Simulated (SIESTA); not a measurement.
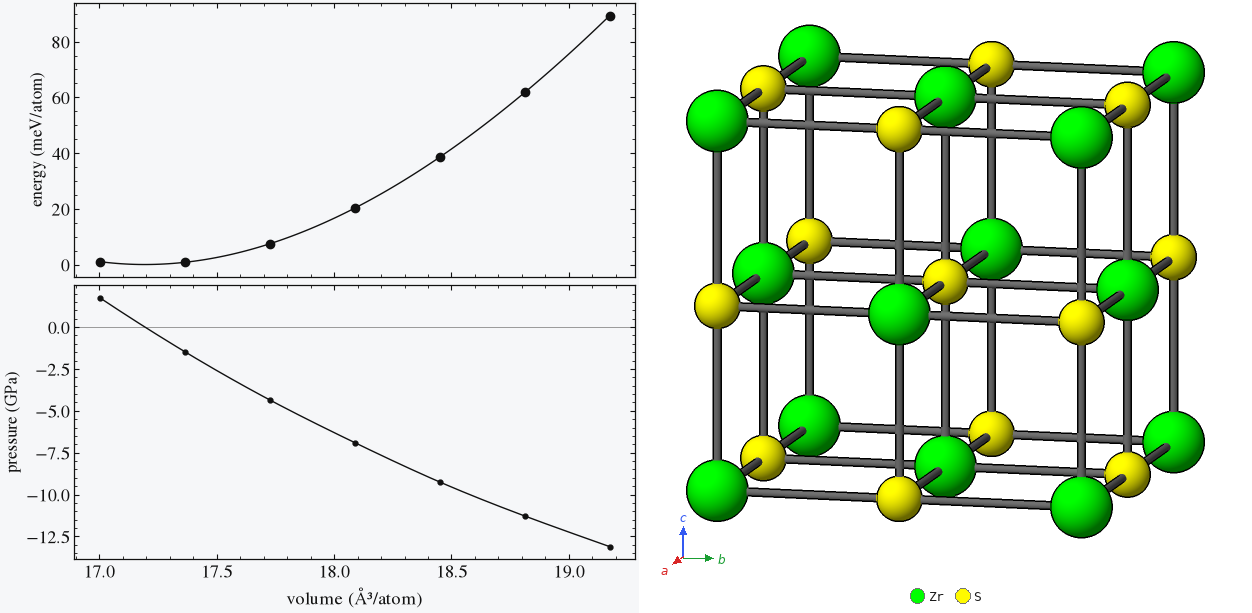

Plotted: energy and pressure against volume for ZrS, space group Fm-3m (No. 225). The conventional cell is drawn beside the plot.

Cell as given: a = 3.712 Å, b = 3.712 Å, c = 3.712 Å, α = 60.00°, β = 60.00°, γ = 60.00°; 2 atoms.

Calculation (SIESTA 5.4.2): DFT in numerical atomic orbitals with pseudopotentials, no spin polarisation; energies at scaled volumes of the given cell, shape and fractions fixed, counted from the fit's minimum, third-order Birch-Murnaghan fit. Level: LDA.

```json
{"setting": "k mesh", "value": "9×9×9"}
{"setting": "occupations", "value": "Fermi–Dirac"}
{"setting": "smearing width", "value": "0.05 eV"}
{"setting": "potentials", "value": "PseudoDojo 0.4 standard, converted to PSML, two zetas on semicore shells"}
{"setting": "program settings", "value": "basis DZP, mesh cutoff 800 Ry"}
```

What equilibrium volume and bulk modulus follow from the curve?

A third-order Birch–Murnaghan fit gives V0 = 17.19 Å³/atom, B0 = 153 GPa and B′ = 4.4.

How does the pressure vary with volume?

It falls from 1.75 GPa at volume 17.00 Å³/atom to −13.11 GPa at 19.17 Å³/atom, and changes sign near 17.20 Å³/atom.

Note: mulliken charges mean little with such far-reaching orbitals.

A run of the LDA equation of state behind this (2 atoms in its input) took 6.4 min of wall time on one thread of Arm Neoverse V1. The host was shared, so the time is rough.
